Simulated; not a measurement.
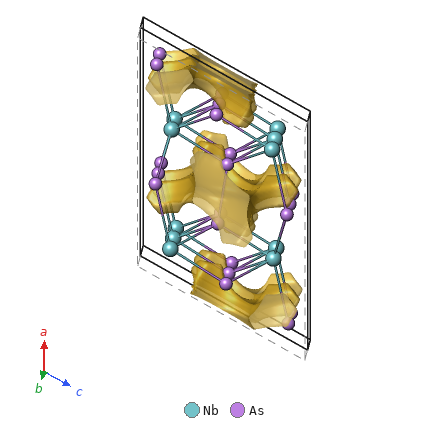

The yellow surface encloses the points that the centre of a probe sphere of radius 0.45 Å can occupy in NbAs2 (C2/m, No. 12), computed on a grid of about 0.16 Å (1×2×1 cells shown, view nearly along [010]; pale faces close the region where the box cuts it).

The atoms' radii are covalent radii (Cordero): Nb 1.64 Å, As 1.19 Å.

The cell is taken from a calculation's input that goes back to an entry of the Crystallography Open Database (an earlier step may have relaxed or displaced it).

```yaml
crystal:
  lattice:
    - [9.43484, 0.00000, 0.00000]
    - [0.00000, 3.41051, 0.00000]
    - [-3.86257, 0.00000, 6.85437]
  atoms:
    - { symbol: Nb, position: [0.65684, 0.50000, 0.19583] }
    - { symbol: Nb, position: [0.34316, 0.50000, 0.80417] }
    - { symbol: As, position: [0.90519, 0.50000, 0.10682] }
    - { symbol: As, position: [0.09481, 0.50000, 0.89318] }
    - { symbol: As, position: [0.85857, 0.00000, 0.47149] }
    - { symbol: As, position: [0.14143, 0.00000, 0.52851] }
    - { symbol: Nb, position: [0.15684, 0.00000, 0.19583] }
    - { symbol: Nb, position: [0.84316, 0.00000, 0.80417] }
    - { symbol: As, position: [0.40519, 0.00000, 0.10682] }
    - { symbol: As, position: [0.59481, 0.00000, 0.89318] }
    - { symbol: As, position: [0.35857, 0.50000, 0.47149] }
    - { symbol: As, position: [0.64143, 0.50000, 0.52851] }
```

Do these regions connect?

Where they connect, they form one-dimensional channels along [010].

What share of the cell can the probe's centre reach?

About 7.7 % of the volume (17 Å³ of 220.6 Å³).

Give the largest included and the largest free sphere.

The largest sphere that fits anywhere has a diameter of 1.99 Å; the largest that can travel through the crystal, about 1.3 Å.

How does the connectivity change as the probe shrinks?

Below a radius of about 0.67 Å the space forms one-dimensional channels along [010]. Below a radius of about 0.37 Å the space forms a two-dimensional network in layers parallel to (20-1). Below a radius of about 0.28 Å the space forms a three-dimensional network. These are grid estimates, good to about 0.05 Å.

Cost: a run of the PBE single point behind this (6 atoms in its input) took 4.9 min of wall time on one thread of Arm Neoverse V2. Launch command: `dft run input.yaml --threads 1 --pin off --max-ram 2560MiB --backend cpu --events-out ev --progress --plain --runs-dir out`. The host was shared, so the time is rough. The program was a development build.
